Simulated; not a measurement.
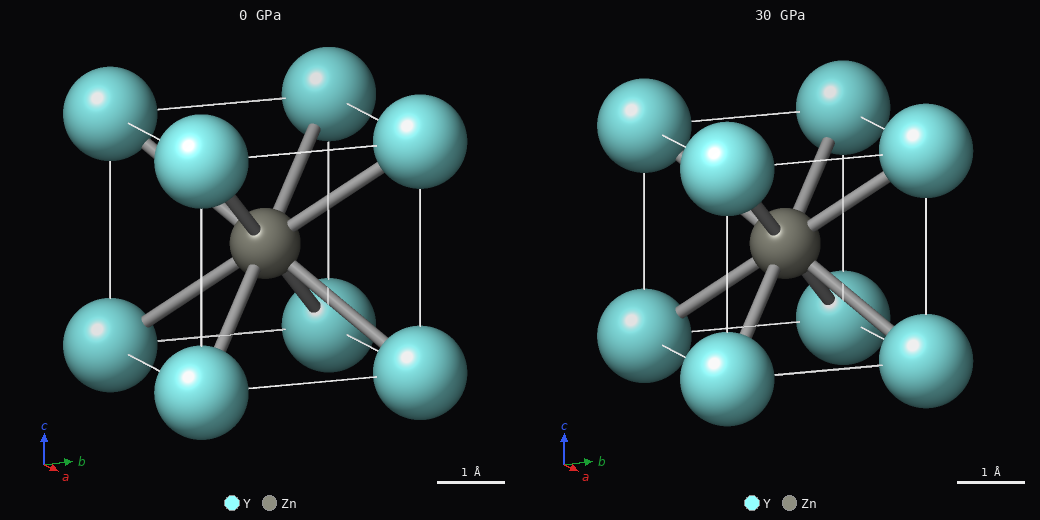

YZn, caesium chloride (CsCl, B2) type, space group Pm-3m (No. 221), relaxed (cell and atoms) under a series of hydrostatic pressures; the conventional cell is drawn at the lowest and the highest, to one scale (sticks follow a distance rule). The start was a structure as deposited in the Crystallography Open Database.

Alike in all runs: unnamed code; functional PBE; potentials built-in PAW; cutoff 420 eV; k mesh 8 × 8 × 8 on the run's cell of 2 atoms; occupations fermi-dirac, width 0.05 eV; no spin polarisation; no spin-orbit coupling.

```tsv
pressure (GPa)	volume (Å³/atom)	a (Å)
0.0	22.947	3.580
2.0	22.246	3.543
5.0	21.360	3.496
10.0	?	?
20.0	18.447	3.329
30.0	17.231	3.254
```

Q: What equation of state do the given rows imply, and what volume does it predict for the missing row?

A: The fit gives V0 = 22.95 Å³/atom, B0 = 60 GPa and B0′ = 3.9, which puts the volume at 10.0 GPa at 20.17 Å³/atom. The run gave volume 20.179 Å³/atom; a 3.430 Å.

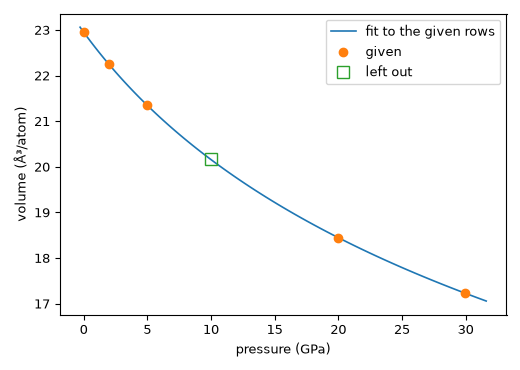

Volume against pressure, with the fit. The structure was kept in its own symmetry, so a change to another phase within this range wouldn't be seen.

Caveat: the plane-wave basis is chosen anew once the cell has moved, so the energies of steps on either side of that aren't comparable.

Timing: 6 timed runs behind this (PBE cell relaxation; inputs of 2 atoms) took 3.3 to 4.6 s of wall time each (median 3.7 s), on 2 threads of Arm Neoverse V1 or Arm Neoverse V2. Launch command: `dft run input.yaml --threads 2 --pin off --max-ram 5632MiB --backend cpu --events-out ev --progress --plain --runs-dir out`. The hosts were shared, and the program was a development build.
